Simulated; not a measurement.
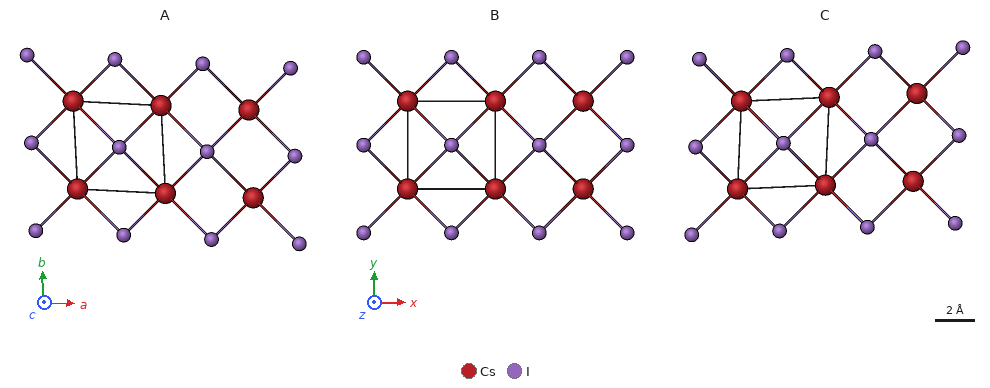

Frames of a one-coordinate scan of solid CsI (Pm-3m). x, y and z are the Cartesian axes of the input. The picture is a ball-and-stick view of the cell of the calculation, repeated 2 × 1 × 2 with one cell outlined, seen along the c axis.

Level of theory: DFT PBE, scalar-relativistic, plane waves, PAW. Set-up: plane-wave cutoff 420 eV; k-point mesh 6 × 6 × 6; occupations gaussian; smearing width 0.05 eV; no spin polarisation. Energies (free energies at the smearing named) are counted from the cell as listed in its source, which wasn't relaxed.

Question: Which coordinate changes from frame to frame?

Answer: The cell is strained in shear in the xy plane, with the atoms kept at their fractional coordinates. In the frames the strain is −0.10 (A), 0.00 (B), 0.0875 (C). Their energies are 10.5 meV/atom, 0.0 meV/atom, 8.0 meV/atom.

Timing: 8 of the runs behind this (PBE single point; inputs of 2 atoms) needed 2.5 to 5.7 s of wall time each (median 5.7 s), on one thread of Arm Neoverse V2 (where recorded). Some hosts were shared, and the program was a development build.
